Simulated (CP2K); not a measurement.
## Energy of ScF$_{3}$ along an even scaling of the cell

System: ScF$_{3}$ (Pm-3m, 4 atoms in the cell).
Method: Kohn-Sham DFT of a periodic cell, LDA, GTH-PADE with UZH-TZVP basis, no spin polarisation (CP2K 2026.2).

The 6 runs differ only in the geometry, by an even scaling of the cell at fixed fractional positions. The structure derives from an entry of the Crystallography Open Database.

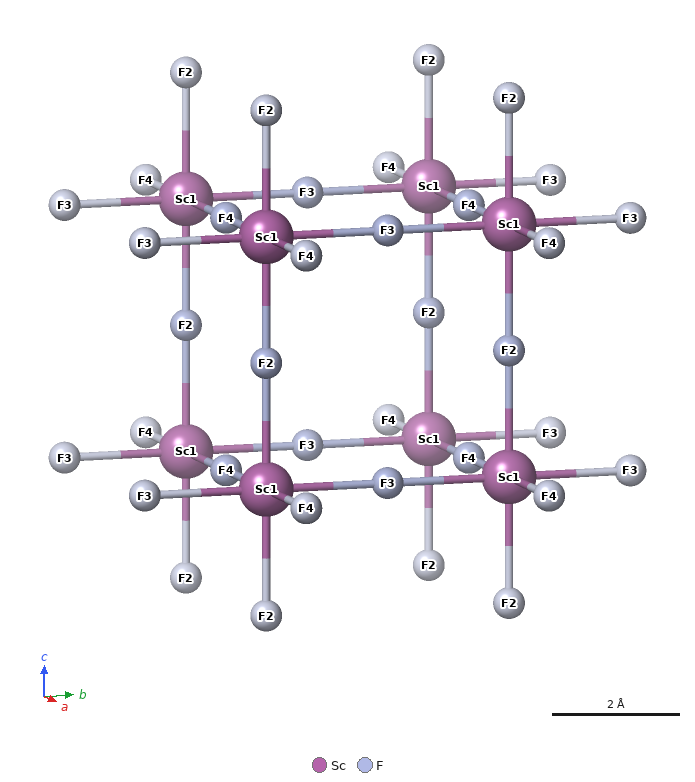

Figure 1. The structure of run 4 (ball-and-stick view of the cell of the calculation, seen slightly off an axis; neighbours outside the cell are drawn fainter; atoms are numbered from 1 in the order of the input).

### Input of run 4
```
&GLOBAL
  PROJECT scf3_eos
  RUN_TYPE ENERGY_FORCE
  PRINT_LEVEL LOW
&END GLOBAL
&FORCE_EVAL
  METHOD QS
  STRESS_TENSOR ANALYTICAL
  &DFT
    BASIS_SET_FILE_NAME BASIS_MOLOPT_UZH
    POTENTIAL_FILE_NAME GTH_POTENTIALS
    WFN_RESTART_FILE_NAME previous-RESTART.kp
    &MGRID
      CUTOFF 750
      REL_CUTOFF 60
      NGRIDS 5
    &END MGRID
    &QS
      METHOD GPW
      EPS_DEFAULT 1.0E-9
    &END QS
    &KPOINTS
      SCHEME MONKHORST-PACK 7 7 7
      GAMMA_CENTERED T
      SYMMETRY T
      SYMMETRY_BACKEND SPGLIB
    &END KPOINTS
    &SCF
      SCF_GUESS RESTART
      EPS_SCF 1.0E-6
      MAX_SCF 100
      ADDED_MOS 17
      CHOLESKY OFF
      EPS_EIGVAL 1.0E-7
      &DIAGONALIZATION ON
        ALGORITHM STANDARD
      &END DIAGONALIZATION
      &MIXING ON
        METHOD BROYDEN_MIXING
        ALPHA 0.4
        BETA 1.5
        NBUFFER 8
      &END MIXING
      &SMEAR ON
        METHOD FERMI_DIRAC
        ELECTRONIC_TEMPERATURE [K] 300.557
      &END SMEAR
    &END SCF
    &XC
      &XC_FUNCTIONAL
        &LDA_X
        &END LDA_X
        &LDA_C_PW
        &END LDA_C_PW
      &END XC_FUNCTIONAL
    &END XC
    &PRINT
      &KPOINTS ON
      &END KPOINTS
      &MULLIKEN ON
      &END MULLIKEN
      &MO ON
        ENERGIES T
        OCCUPATION_NUMBERS T
        &EACH
          QS_SCF 0
        &END EACH
        ADD_LAST NUMERIC
      &END MO
    &END PRINT
  &END DFT
  &SUBSYS
    &CELL
      A 4.0390232910 0.0000000000 0.0000000000
      B 0.0000000000 4.0390232910 0.0000000000
      C 0.0000000000 0.0000000000 4.0390232910
      PERIODIC XYZ
    &END CELL
    &COORD
      Sc  0.0000000000 0.0000000000 0.0000000000
      F   0.0000000000 0.0000000000 2.0195116455
      F   0.0000000000 2.0195116455 0.0000000000
      F   2.0195116455 0.0000000000 0.0000000000
    &END COORD
    &KIND Sc
      BASIS_SET TZVP-MOLOPT-PBE-GTH-q11
      POTENTIAL GTH-PADE-q11
    &END KIND
    &KIND F
      BASIS_SET TZVP-MOLOPT-PBE-GTH-q7
      POTENTIAL GTH-PADE-q7
    &END KIND
    &PRINT
      &ATOMIC_COORDINATES ON
      &END ATOMIC_COORDINATES
      &CELL ON
      &END CELL
      &SYMMETRY ON
      &END SYMMETRY
    &END PRINT
  &END SUBSYS
  &PRINT
    &FORCES ON
    &END FORCES
    &STRESS_TENSOR ON
    &END STRESS_TENSOR
  &END PRINT
&END FORCE_EVAL
```

Command:
```bash
OMP_NUM_THREADS=2 cp2k.psmp -i scf3_eos.inp -o scf3_eos.out
```

Run 5 differs from it as follows:
```diff
-      A 4.0390232910 0.0000000000 0.0000000000
-      B 0.0000000000 4.0390232910 0.0000000000
-      C 0.0000000000 0.0000000000 4.0390232910
+      A 4.0652514499 0.0000000000 0.0000000000
+      B 0.0000000000 4.0652514499 0.0000000000
+      C 0.0000000000 0.0000000000 4.0652514499
-      F   0.0000000000 0.0000000000 2.0195116455
-      F   0.0000000000 2.0195116455 0.0000000000
-      F   2.0195116455 0.0000000000 0.0000000000
+      F   0.0000000000 0.0000000000 2.0326257249
+      F   0.0000000000 2.0326257249 0.0000000000
+      F   2.0326257249 0.0000000000 0.0000000000
```

### Results, with one run withheld

| run | volume per atom (Å³) | free energy per atom, from the lowest run given (meV) | pressure (GPa) | gap on the mesh (eV) |
| --- | --- | --- | --- | --- |
| 1 | 15.181 | 5.22 | 3.73 | 6.48 |
| 2 | 15.504 | 0.25 | 1.25 | 6.37 |
| 3 | 15.827 | 0.00 | −0.96 | 6.27 |
| 4 | 16.473 | 11.73 | −4.71 | 6.06 |
| 5 | 16.796 | ? | ? | ? |
| 6 | 17.119 | 37.01 | −7.71 | 5.86 |

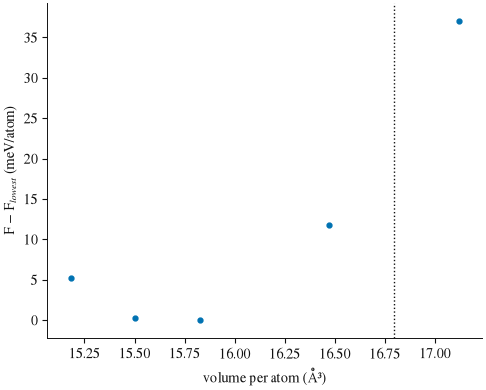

Figure 2. Free energy per atom of the runs given; the dotted line marks run 5.

Estimate the energy of run 5 from the others.

A cubic polynomial in V^(−2/3) (the Birch–Murnaghan form), fitted to the 5 runs given, misses them by under 0.01 meV per atom. With x = V^(−2/3) − 0.15752 Å⁻², it reads F = 1.5773 − 1924.1 x + 4.5777e+05 x² + 6.3881e+05 x³ (meV per atom). At run 5 it gives 22.86 meV per atom, and the run itself gives 22.86. The slope of the fit gives a pressure −dF/dV of −6.30 GPa there, and the run prints −6.30 GPa. The fit has its minimum at 15.682 Å³ per atom, where V d²F/dV² gives 107 GPa: the bulk modulus at this level, since symmetry fixes the shape and the positions. The gap on the mesh goes, without turning, from 6.48 eV in run 1 to 5.86 eV in run 6; run 5 has 5.96 eV. These are gaps of this functional on this mesh, which can miss the band edges; they aren't the measured gap.

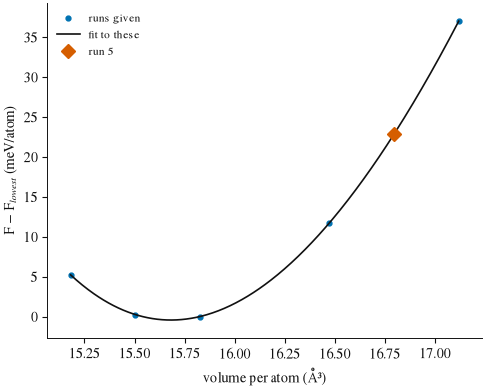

Figure 3. The fit and the withheld run.

### Some lines of the output (run 5)
```
[...]
 MO| Band gap:            0.273030 a.u.          7.429517 eV
 MO| Band gap:            0.264841 a.u.          7.206693 eV
 MO| Band gap:            0.254751 a.u.          6.932134 eV
 MO| Band gap:            0.250466 a.u.          6.815540 eV
 MO| Band gap:            0.259776 a.u.          7.068872 eV
 MO| Band gap:            0.249925 a.u.          6.800810 eV
 MO| Band gap:            0.245345 a.u.          6.676185 eV
 MO| Band gap:            0.245657 a.u.          6.684668 eV
 MO| Band gap:            0.242392 a.u.          6.595814 eV
 MO| Band gap:            0.239566 a.u.          6.518925 eV
 MO| Band gap:            0.261150 a.u.          7.106249 eV
 MO| Band gap:            0.252167 a.u.          6.861817 eV
 MO| Band gap:            0.247746 a.u.          6.741510 eV
 MO| Band gap:            0.245463 a.u.          6.679390 eV
```

Timing: 6 timed runs behind this (LDA single point; inputs of 4 atoms) needed 19 to 27 s of wall time each (median 26 s), on 2 threads of Arm Neoverse V1. The hosts were shared with other jobs, which can slow a run.
